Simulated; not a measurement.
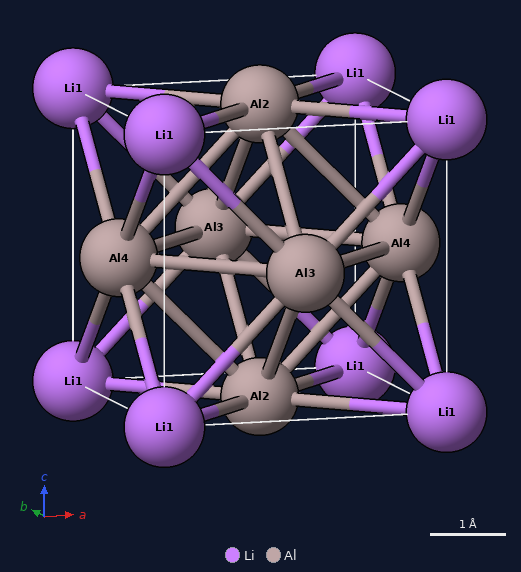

This is the input geometry for a relaxation of crystalline LiAl₃ (set up in Pm-3m). The picture is a ball-and-stick view of the cell of the calculation, seen slightly off an axis.

All numbers below come from an electronic-structure code, DFT PBE, scalar-relativistic, plane waves, PAW.

Input file:
```yaml
crystal:
  lattice:
    - [3.995837, 0.0, 0.0]
    - [0.0, 3.995837, 0.0]
    - [0.0, 0.0, 3.995837]
  atoms:
    - { symbol: Li, position: [0.0, 0.0, 0.0] }
    - { symbol: Al, position: [0.5, 0.5, 0.0] }
    - { symbol: Al, position: [0.5, 0.0, 0.5] }
    - { symbol: Al, position: [0.0, 0.5, 0.5] }
basis:
  ecutwfc: 420
kpoints:
  mp_grid: { grid: [10, 10, 10] }
hamiltonian:
  xc: pbe
scf:
  occupations: { method: gaussian, width: 0.1 }
output:
  forces: true
  stress: true
  eigenvalues: true
relax:
  adjacent_minimum: "off"
  f_tol: 0.02
  max_steps: 70
  cell: { stress_tol: 0.1 }
```

Launched with:
```bash
dft run input.yaml --threads 2 --pin off --max-ram 5120MiB --backend cpu --events-out ev --progress --plain --runs-dir out
```

Question: What does the optimiser find from here?

Answer: Over 2 accepted moves (3 points after the start) the energy falls by 6.8 meV per cell of the calculation. All forces vanish by symmetry, so only the cell relaxes. Pressure: 1.52 GPa at the start and 0.00 GPa at the end. The SCF was repeated once at an unchanged geometry on a basis and grid sized afresh for the cell, which shifted the energy by 0.6 meV per cell of the calculation at most. No atom moves by more than 0.005 Å relative to the cell. Cell: a = b = c 3.996 → 4.026 Å (+0.8 %). Volume +2.3 %. Near-neighbour distances that change, for instance: Li1–Al2 2.825 → 2.847 Å, Al2–Al3 2.825 → 2.847 Å. The space group stays Pm-3m (No. 221). The run took 3.7 s on 2 threads of Intel(R) Xeon(R) Platinum 8488C (Sapphire Rapids), with other jobs on the host, peak memory 0.38 GiB.
